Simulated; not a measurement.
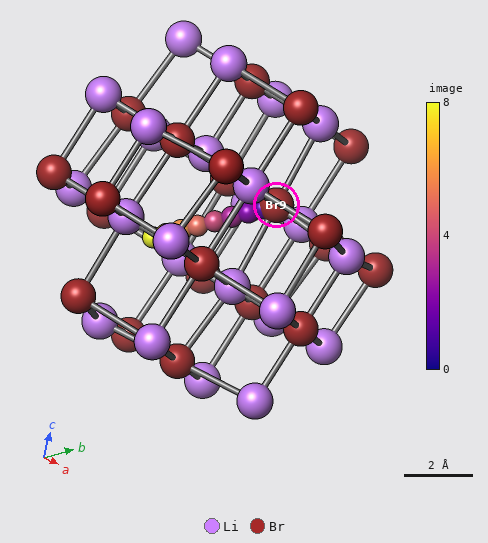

A search for the minimum-energy path of a defect cell of composition Li8Br7 (cell charge +1) with a Br vacancy (15 atoms in the cell) by the nudged elastic band. Images are numbered from 0 (start) to 8 (end). The start is drawn whole; smaller spheres mark the moving atoms (Br) in the later images, joined by lines and coloured by the number of the image. A ball-and-stick model of the atoms within 6.1 Å of the middle of the path, seen slightly off an axis. The moving atom is ringed, with any periodic copies. Bonds to atoms that aren't drawn are left out.

Computed with DFT PBE, scalar-relativistic, plane waves, PAW.

Input file:
```yaml
crystal:
  lattice:
    - [0.0, 5.5105498438, -5.5105498438]
    - [5.5105498438, 5.5105498438, 0.0]
    - [5.5105498438, 0.0, -5.5105498438]
  atoms:
    - { symbol: Li, position: [-0.0184049024, 0.0184049024, 0.5184049024] }
    - { symbol: Li, position: [-0.0184049024, 0.4815950976, 0.5184049024] }
    - { symbol: Li, position: [0.5, 0.0, 0.5] }
    - { symbol: Li, position: [0.5184049024, 0.4815950976, 0.5184049024] }
    - { symbol: Li, position: [-0.0184049024, 0.0184049024, 0.9815950976] }
    - { symbol: Li, position: [0.0, 0.5, 1.0] }
    - { symbol: Li, position: [0.5184049024, 0.0184049024, 0.9815950976] }
    - { symbol: Li, position: [0.5184049024, 0.4815950976, 0.9815950976] }
    - { symbol: Br, position: [0.25, 0.25, 0.25] }
    - { symbol: Br, position: [0.75, 0.75, 0.25] }
    - { symbol: Br, position: [0.75, 0.25, 0.25] }
    - { symbol: Br, position: [0.25, 0.75, 0.75] }
    - { symbol: Br, position: [0.25, 0.25, 0.75] }
    - { symbol: Br, position: [0.75, 0.75, 0.75] }
    - { symbol: Br, position: [0.75, 0.25, 0.75] }
total_charge: 1
basis:
  ecutwfc: 420
kpoints:
  mp_grid: { grid: [4, 4, 4] }
hamiltonian:
  xc: pbe
scf:
  occupations: { method: gaussian, width: 0.05 }
output:
  forces: true
neb:
  images: 7
  f_tol: 0.05
  max_iterations: 60
  order_check: false
  final_atoms:
    - { symbol: Li, position: [-0.0184049077, -0.0184049077, 0.5184049077] }
    - { symbol: Li, position: [-0.0184049077, 0.5184049077, 0.5184049077] }
    - { symbol: Li, position: [0.5184049077, -0.0184049077, 0.5184049077] }
    - { symbol: Li, position: [0.5, 0.5, 0.5] }
    - { symbol: Li, position: [0.0, 0.0, 1.0] }
    - { symbol: Li, position: [-0.0184049077, 0.5184049077, 0.9815950923] }
    - { symbol: Li, position: [0.5184049077, -0.0184049077, 0.9815950923] }
    - { symbol: Li, position: [0.5184049077, 0.5184049077, 0.9815950923] }
    - { symbol: Br, position: [0.25, -0.25, 0.25] }
    - { symbol: Br, position: [0.75, 0.75, 0.25] }
    - { symbol: Br, position: [0.75, 0.25, 0.25] }
    - { symbol: Br, position: [0.25, 0.75, 0.75] }
    - { symbol: Br, position: [0.25, 0.25, 0.75] }
    - { symbol: Br, position: [0.75, 0.75, 0.75] }
    - { symbol: Br, position: [0.75, 0.25, 0.75] }
  climbing: immediate
```

Launched with:
```bash
dft run input.yaml --threads 4 --pin off --max-ram 9216MiB --backend cpu --events-out ev --progress --plain --runs-dir out
```

Question: Describe the path and its energy.

Answer: It is a vacancy jump: a nearby atom moves into the empty site and leaves its own site empty. A Br atom travels furthest, 3.90 Å from end to end, along −b, on a straight line. At the highest image its nearest neighbour (Li) is 2.35 Å away, against 2.76 Å at the start, and the surrounding atoms stand up to 0.34 Å off the mean of their end positions. The barrier is about 0.38 eV in both directions, with image 4 at the top; the ends have the same energy. The band is converged.

Limits of the set-up: the periodic images lie only 7.8 Å apart, so the values are limited by the cell's size; the cell is charged, on a uniform background, and energies carry no finite-size correction.

The run took 8.5 min on 4 threads of Arm Neoverse V2 (shared host), peak memory 3.1 GiB.
